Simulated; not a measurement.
# Run report: Si, geometry relaxation (part 2 of 2)

Continued. System: Si (slab, 8 atoms in the cell). Method: DFT PBEsol, scalar-relativistic, plane waves, PAW, no spin polarisation; cutoff 420 eV, 8×6×1 k-mesh, Gaussian smearing of 0.05 eV. The structure derives from an entry of the Crystallography Open Database. The input holds or restrains some coordinates. It belongs to a series of runs on one base structure; here: clean slab, lower half held.

Geometry of the input (Å; fractional positions):
```
3.8417  0.0000  0.0000
0.0000  5.4330  0.0000
0.0000  0.0000  22.7626
Si 0.5000  0.0000  0.3734
Si 0.0000  0.2500  0.3734
Si 0.0000  0.5000  0.4578
Si 0.5000  0.7500  0.4578
Si 0.5000  0.0000  0.5422
Si 0.0000  0.2500  0.5422
Si 0.0000  0.5000  0.6266
Si 0.5000  0.7500  0.6266
```

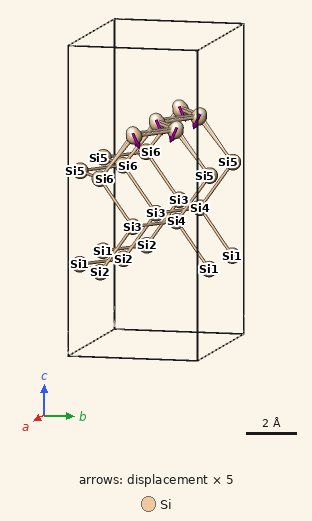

Start (faint) and end (solid) with the displacements as pink arrows, magnified 5 times (ball-and-stick view of the 2 × 1 repeat of the cell, with the vacuum cut short, seen slightly off an axis). The largest moves, 0.14 Å, are those of Si7 and Si8. The cell stays as it was. Among the contacts that change: Si7–Si8 2.353 → 2.288 Å, Si5–Si8 2.353 → 2.298 Å, Si5–Si6 2.353 → 2.324 Å, Si3–Si6 2.353 → 2.369 Å. Among the angles that change: Si8–Si7–Si8 109.5° → 114.2°, Si4–Si5–Si8 109.5° → 105.4°, Si6–Si5–Si6 109.5° → 111.5°. The energy falls by 55.9 meV per cell of the calculation in 3 geometry steps. The largest force component left free by the constraints goes from 0.42 to 0.013 eV/Å. (Atoms are counted from 1 in the order of the input.)

```
WARN: The input density's exchange-correlation potential varies sharply where the density is thin. Do not read a vacuum level from v_tot or v_xc, or from such a field of the output density. On a cell that repeats whose density bears no net charge and no dipole along the vacuum's axis use v_es (v_loc + v_h of the components); under efield.dipole_correction with no amplitude use v_es + v_field, which holds any external_charges[].barrier, or the levels of the report's work_function block, which leave it out; under a non-zero efield.amplitude the vacuum is tilted and has no level; on a cell that repeats and bears such a dipole with no correction it is tilted too, and efield.dipole_correction with no amplitude gives each side of its ramp a level where efield: is served; in a cell that repeats whose density bears a net charge (total_charge, or a fill off its count) it is curved and has none; of a slab under crystal.periodic whose density bears no net charge use v_es, which has a level on each side, short of where the two are joined; of another it falls or rises all the way out and has none; of a slab beside external_charges read slab_vacuum_level instead, which it has where they leave it neutral. The grid or the basis barely resolves most such structure, and the values can differ between equally converged runs; as a rule a tighter scf.convergence.dr2_threshold does not remove it. Where the density itself ripples (under the LDA too) a higher basis.ecutwfc lessens it. The files hold the spikes' plane waves up to the density's cutoff. Files: v_tot and the like, and their columns of v_z.tsv (output.write_potential); v_xc and the like, and their columns of v_comp_z.tsv (output.write_potential_components); where files of the output density stand in their place, no point of their own thin density is over the threshold below, and this is of outcome.potential() and, of a run that writes arrays (npy), the arrays of these names. Measured: with its Gaussian average of σ = 0.25 Å subtracted twice, the exchange-correlation potential is over 0.1 eV at 5 of the grid points where the equally averaged density (valence and model cores) is under 1e-3 e/Å³, and 0.104 eV at the most among them, at an averaged density of 6.7e-8 e/Å³. See output.write_potential in the manual, Limitations
SCF converged after 6 iterations
Free energy (F): -4967.167783 eV
Harris-Foulkes:  -4967.167783 eV  (|F-HF|=7.85e-9)
Internal energy: -4967.161001 eV  (E = F + TS)
E sigma→0 (E₀):  -4967.164392 eV
Entropy (-TS):   -0.006782 eV (-0.848 meV/atom)
Fermi energy:    -1.115277 eV
Dipole field:    D = 0.004325 V/Å  (p = 0.011357 e·Å, saw-weighted, corrected)
Work function:   Φ+ = 4.7562 eV   Φ− = 4.8546 eV
Levels:          The Fermi level and band energies are counted from a zero that moves with the ramp; work functions are not
--- Per-component energies (eV) ---
  E_band       = -188.655493
  E_kinetic    = 314.671040
  E_local      = -7781.751282  (includes V_loc(G=0)·N_el)
  E_nonlocal   = 209.346871
  E_hartree    = 3727.692541
  E_xc         = -432.651695
  E_vxc        = -368.009613  (∫ρ·V_xc dr)
  E_paw        = -3990.099879  (= ΣΔE_a)
  E_vpaw       = -18.316146  (= ΣTr[D̂ρ^β])
  E_aug_tail   = 0.000050  (compensation charges beyond the density's cutoff)
  E_efield     = 0.000025  (sawtooth field / dipole correction)
  E_vefield    = 0.004417  (∫n·V_field dr)
  E_ewald      = 2985.378844
  E_core_change = 0.252485  (= ΣΔE_core)
  E_smearing   = -0.006782  (= −TS)
  E_closure    = -0.000000  (closes the sum)
  Σ components = -4967.167783   (vs F -4967.167783, Δ=0.00e0)
--- Forces (eV/Å), atoms counted from 1 ---
  atom   1  Si     0.00000000     0.41182831     0.20194074
  atom   2  Si     0.00000000    -0.41182831     0.20194074
  atom   3  Si     0.00000000     0.06933681    -0.20530583
  atom   4  Si     0.00000000    -0.06933681    -0.20530583
  atom   5  Si     0.00000000     0.01085654     0.00138992
  atom   6  Si     0.00000000    -0.01085654     0.00138992
  atom   7  Si     0.00000000    -0.01298018     0.00197478
  atom   8  Si     0.00000000     0.01298018     0.00197478
  max |Σ_I F_I| component: 7.69e-7 eV/Å
--- Band table (eV; the first three rows and the last of 20) ---
  k-point 0: bands = ["-12.7916", "-11.5652", "-10.0270", "-9.1669", "-8.5288", "-7.0108", "-4.8389", "-4.7503", "-4.5388", "-3.8212", "-3.2799", "-2.9190", "-2.0413", "-1.9476", "-1.3648", "-1.1542", "-0.6555", "-0.2761", "0.6690", "0.7600", "1.4544", "1.7128", "1.8307", "1.8483"]
  k-point 1: bands = ["-12.6737", "-11.4726", "-10.1596", "-9.9503", "-7.6665", "-7.1880", "-5.4020", "-4.3679", "-4.0016", "-3.7200", "-3.4630", "-2.8537", "-2.0308", "-1.6508", "-1.6324", "-1.5144", "-0.4987", "-0.1790", "0.1839", "0.8645", "1.5009", "1.7551", "1.8253", "2.1759"]
  k-point 2: bands = ["-12.3228", "-11.2135", "-10.9651", "-10.3725", "-7.2990", "-6.8588", "-5.8218", "-4.2167", "-3.4512", "-3.4230", "-3.3048", "-2.6785", "-2.3931", "-2.0359", "-1.5446", "-1.1299", "-0.9112", "-0.5914", "0.3780", "1.0170", "1.1363", "1.6519", "2.2746", "2.8126"]
  k-point 19: bands = ["-10.4291", "-10.4291", "-9.1955", "-9.1955", "-8.1166", "-8.1166", "-7.8763", "-7.8763", "-4.5190", "-4.5190", "-4.2955", "-4.2955", "-2.9071", "-2.9071", "-1.8233", "-1.8233", "-0.5674", "-0.5674", "1.7875", "1.7875", "2.4705", "2.4705", "2.8085", "2.8085"]
--- Relaxed structure (4 steps of the walk, 4 accepted, 0 SCFs on fresh bases) ---
  F+E_penalty+E_count = -4967.16778272 eV   max|allowed force component| = 1.298e-2 eV/Å
  atoms:
    - { symbol: Si, position: [0.5, 0.0, 0.37341996279999995] }
    - { symbol: Si, position: [0.0, 0.24999999999999997, 0.37341996279999995] }
    - { symbol: Si, position: [0.0, 0.49999999999999994, 0.4578066543] }
    - { symbol: Si, position: [0.5, 0.7499999999999999, 0.4578066543] }
    - { symbol: Si, position: [0.5, 0.0046465372838064775, 0.5422918688005329] }
    - { symbol: Si, position: [1.3707972051659423e-36, 0.24535346271619352, 0.5422918688005329] }
    - { symbol: Si, position: [-2.506600603732009e-35, 0.5106580661720048, 0.6209366388918875] }
    - { symbol: Si, position: [0.5, 0.7393419338279951, 0.6209366388918875] }
```

Trajectory as extended XYZ (Å, eV, eV/Å), 4 frames, from step=1 to step=4:
```
8
Lattice="3.8417 0.0000 0.0000 0.0000 5.4330 0.0000 0.0000 0.0000 22.7626" Properties=species:S:1:pos:R:3:forces:R:3 step=1 energy=-4967.11188
Si    1.9209    0.0000    8.5000    0.0000   0.4238   0.2116
Si    0.0000    1.3583    8.5000    0.0000  -0.4238   0.2116
Si    0.0000    2.7165   10.4209    0.0000   0.1195  -0.2825
Si    1.9209    4.0748   10.4209    0.0000  -0.1195  -0.2825
Si    1.9209    0.0000   12.3417    0.0000   0.1195   0.2825
Si    0.0000    1.3583   12.3417    0.0000  -0.1195   0.2825
Si    0.0000    2.7165   14.2626    0.0000   0.4238  -0.2116
Si    1.9209    4.0748   14.2626    0.0000  -0.4238  -0.2116
8
Lattice="3.8417 0.0000 0.0000 0.0000 5.4330 0.0000 0.0000 0.0000 22.7626" Properties=species:S:1:pos:R:3:forces:R:3 step=2 energy=-4967.14939
Si    1.9209    0.0000    8.5000    0.0000   0.4125   0.1981
Si    0.0000    1.3583    8.5000    0.0000  -0.4125   0.1981
Si    0.0000    2.7165   10.4209    0.0000   0.0879  -0.2291
Si    1.9209    4.0748   10.4209    0.0000  -0.0879  -0.2291
Si    1.9209    0.0079   12.3467    0.0000   0.0750   0.1882
Si    0.0000    1.3504   12.3467    0.0000  -0.0750   0.1882
Si    0.0000    2.7451   14.2180    0.0000   0.1698  -0.1571
Si    1.9209    4.0461   14.2180    0.0000  -0.1698  -0.1571
8
Lattice="3.8417 0.0000 0.0000 0.0000 5.4330 0.0000 0.0000 0.0000 22.7626" Properties=species:S:1:pos:R:3:forces:R:3 step=3 energy=-4967.16693
Si    1.9209    0.0000    8.5000    0.0000   0.4077   0.2066
Si    0.0000    1.3583    8.5000    0.0000  -0.4077   0.2066
Si    0.0000    2.7165   10.4209    0.0000   0.0630  -0.2018
Si    1.9209    4.0748   10.4209    0.0000  -0.0630  -0.2018
Si    1.9209    0.0280   12.3443    0.0000   0.0228  -0.0654
Si    0.0000    1.3302   12.3443    0.0000  -0.0228  -0.0654
Si    0.0000    2.7731   14.1204    0.0000   0.0699   0.0606
Si    1.9209    4.0182   14.1204    0.0000  -0.0699   0.0606
8
Lattice="3.8417 0.0000 0.0000 0.0000 5.4330 0.0000 0.0000 0.0000 22.7626" Properties=species:S:1:pos:R:3:forces:R:3 step=4 energy=-4967.16778
Si    1.9209    0.0000    8.5000    0.0000   0.4118   0.2019
Si    0.0000    1.3583    8.5000    0.0000  -0.4118   0.2019
Si    0.0000    2.7165   10.4209    0.0000   0.0693  -0.2053
Si    1.9209    4.0748   10.4209    0.0000  -0.0693  -0.2053
Si    1.9209    0.0252   12.3440    0.0000   0.0109   0.0014
Si    0.0000    1.3330   12.3440    0.0000  -0.0109   0.0014
Si    0.0000    2.7744   14.1341    0.0000  -0.0130   0.0020
Si    1.9209    4.0169   14.1341    0.0000   0.0130   0.0020
```

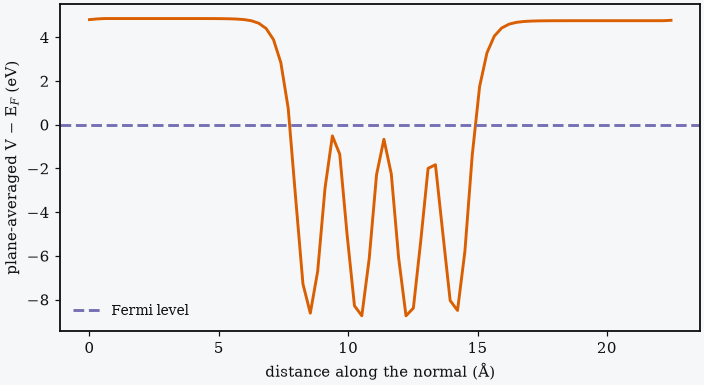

Plane average of the electrostatic potential energy of an electron across the cell, from the Fermi level. The vacuum level lies 4.76 eV above the Fermi level on the upper side and 4.85 eV on the lower.

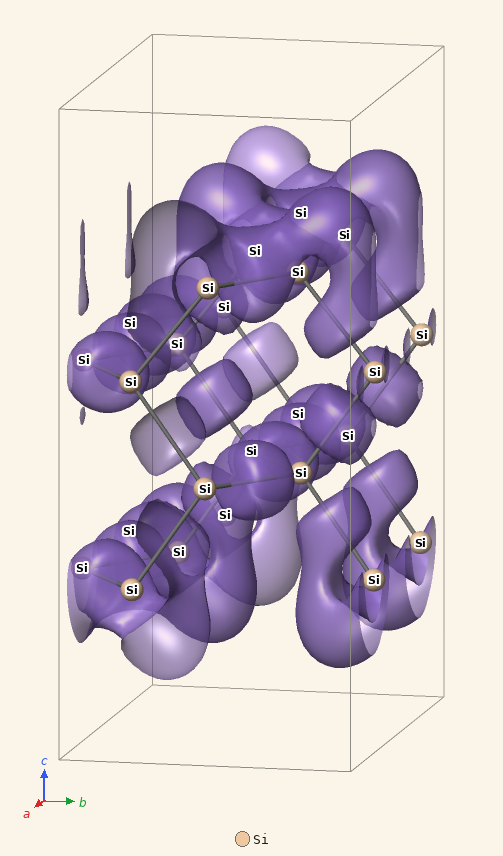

Isosurface of the ELF at 0.75 (purple), seen slightly off an axis. Only the valence region is drawn (cores and ρ < 0.01 e/Å³ removed). Sticks mark near contacts. Along the contacts the grid gives the following. Si–Si (2.35 Å): the ELF peaks at about 0.95 between the atoms (a shared electron pair). The plotted fields are those of the smooth pseudo-waves, so they aren't physical inside the PAW spheres.

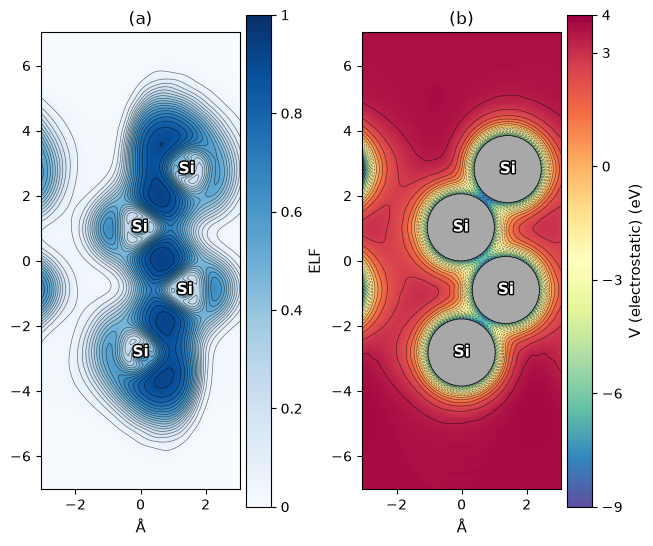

(a) ELF; (b) electrostatic potential energy of an electron on the (100) plane of the calculation cell, a cut from vacuum to vacuum. Grey discs, where drawn, cover atomic cores. Si–Si (2.30 Å): the ELF peaks at about 0.90 between the atoms, which marks a shared electron pair. Si–Si (2.35 Å): the ELF peaks at about 0.90 between the atoms, which marks a covalent bond.

Key numbers:

| quantity | value |
| --- | --- |
| outcome | converged under the restraints of the input |
| electrons treated | 32 |
| free energy | −4967.1678 eV |
| work function, top face | 4.76 eV |
| work function, bottom face | 4.85 eV |
| Fermi energy | −1.115 eV |
| gap on the k-point mesh | none (metallic) |
| final volume | 475.10 Å³ |
| work function (upper face) | 4.76 eV |
| largest force (length of the vector) at the end, held atoms and coordinates included | 0.459 eV/Å |
| hardware | 2 threads of Intel Xeon (Sapphire Rapids), 192 GiB of memory available, shared host |
| wall time | 57 s (CPU time 1.8 min) |
| peak memory | 0.69 GiB |

The program warns: the exchange-correlation potential is rough where the density is thin.
